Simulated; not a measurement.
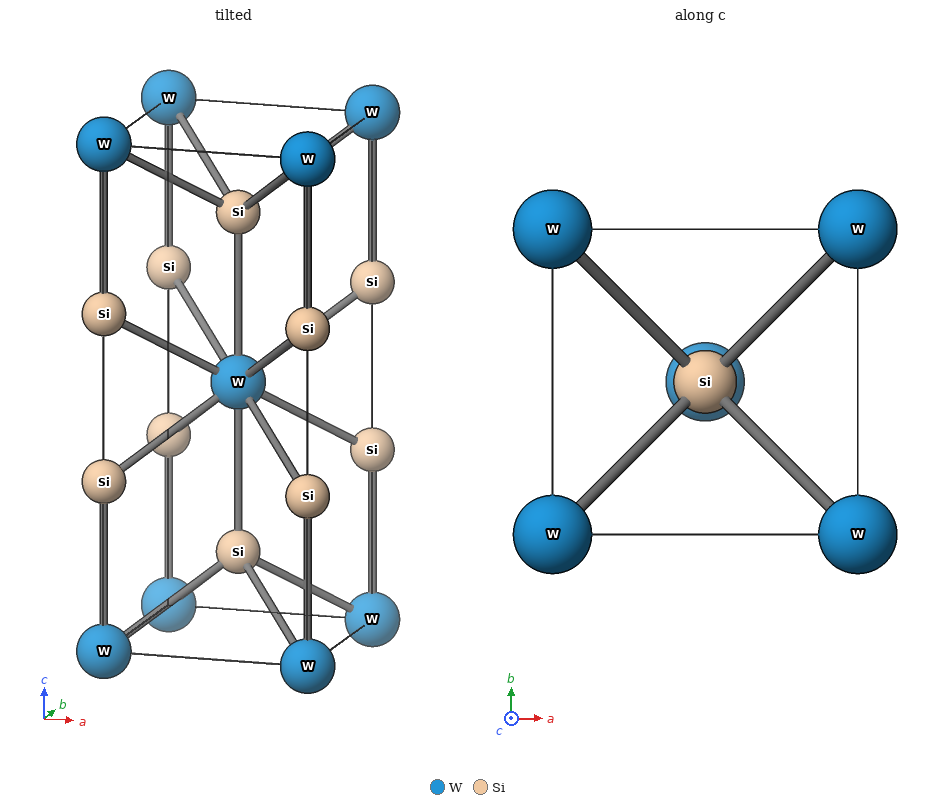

Si₂W, space group I4/mmm (No. 139), a = 3.214 Å, b = 3.214 Å, c = 7.830 Å, α = 90.00°, β = 90.00°, γ = 90.00°. Crystal structure, ball-and-stick style, seen slightly off an axis and along the c axis. The frame is the conventional unit cell; atoms at its boundary are shown with their periodic copies. This one geometry was run with eight functionals. The cell is a structure as deposited in the Crystallography Open Database.

Alike in all runs: unnamed code; potentials built-in PAW; cutoff 420 eV; k mesh 7 × 7 × 7 on the run's cell of 3 atoms; occupations fermi-dirac, width 0.05 eV; no spin polarisation; no spin-orbit coupling. All runs are metallic.

| level | pressure (GPa) |
| --- | --- |
| PBE | 3.3 |
| HSE06 | -2.3 |
| RPBE | 6.1 |
| revPBE | 5.3 |
| PBE0 | ? |
| PBEsol | -2.0 |
| LDA | -5.8 |
| BLYP | 12.2 |

### What does PBE0 give?

Pressure -2.6 GPa. That is between LDA and HSE06 in pressure.

### Order the levels by the equilibrium volume that these pressures point to, smallest first.

LDA (-5.8 GPa), PBE0 (-2.6 GPa), HSE06 (-2.3 GPa), PBEsol (-2.0 GPa), PBE (3.3 GPa), revPBE (5.3 GPa), RPBE (6.1 GPa), BLYP (12.2 GPa). A higher pressure at one volume points to a larger equilibrium volume, as long as the bulk moduli are alike; rows a few tenths of a GPa apart can't be told apart.

Notes on single rows: HSE06 and PBE0: the k mesh is coarse (spacing up to 0.39 Å⁻¹), so the values aren't converged, least of all with exact exchange.

Caveat: the k mesh is coarse (spacing up to 0.39 Å⁻¹), so the values aren't converged; rows whose functional differs from that of their potentials carry a shift in pressure and volume, which can reorder them; spin-orbit coupling is left out, which matters for W, if less for volumes and forces than for levels.

Time and hardware: 8 timed runs behind this (inputs of 3 atoms) needed 3 to 70 s of wall time each (median 3.1 s), on 2 threads of Arm Neoverse V1. Launch command: `dft run input.yaml --threads 2 --pin off --max-ram 5632MiB --backend cpu --events-out ev --progress --plain --runs-dir out`. The hosts were shared with other jobs. The program was a development build.
